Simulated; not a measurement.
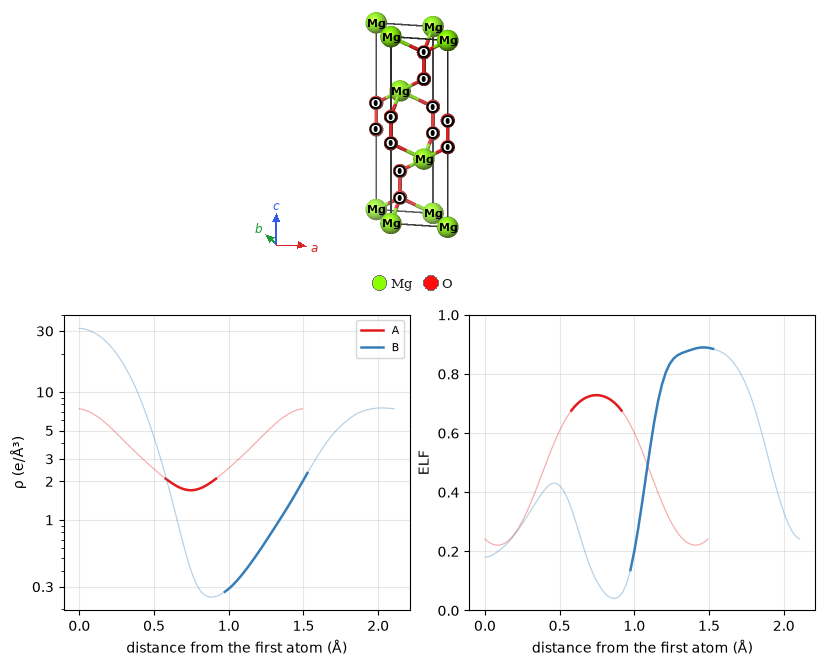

The picture shows: MgO2. Valence pseudo-density and ELF along straight lines between neighbouring atoms. Thin, pale parts lie inside the atomic spheres. The structure is drawn too.

Space group R-3m; a cell that goes back to a database of computed crystals (as listed there, or changed since), not necessarily the ambient phase; not relaxed (largest force 1.2 eV/Å); computed pressure about −8 GPa in this cell.

Method: Kohn-Sham DFT of a periodic cell, HSE06 form with a typed share of exact exchange, built-in PAW.

In a PAW calculation such maps are meaningful between the atoms, not at the nuclei.

Q: Which curve belongs to which contact (Mg–O and O–O)? The first atom named is at distance zero.

A: Curve A: O–O (1.49 Å): the density is about 1.7 e/Å³ at the midpoint; the ELF peaks at about 0.75 between the atoms. Curve B: Mg–O (2.11 Å): ρ at the midpoint is about 0.33 e/Å³; the ELF peaks at about 0.90 in the valence shell of O, 0.6 Å from its nucleus, and is about 0.35 at the midpoint; a closed-shell, largely ionic contact.

Run time: a run of the calculation behind this (3 atoms in its input) took 6.3 s of wall time on 2 threads of Intel Xeon 6975P-C (Granite Rapids), with a peak memory of 0.77 GiB. The host was shared, and the program was a development build.
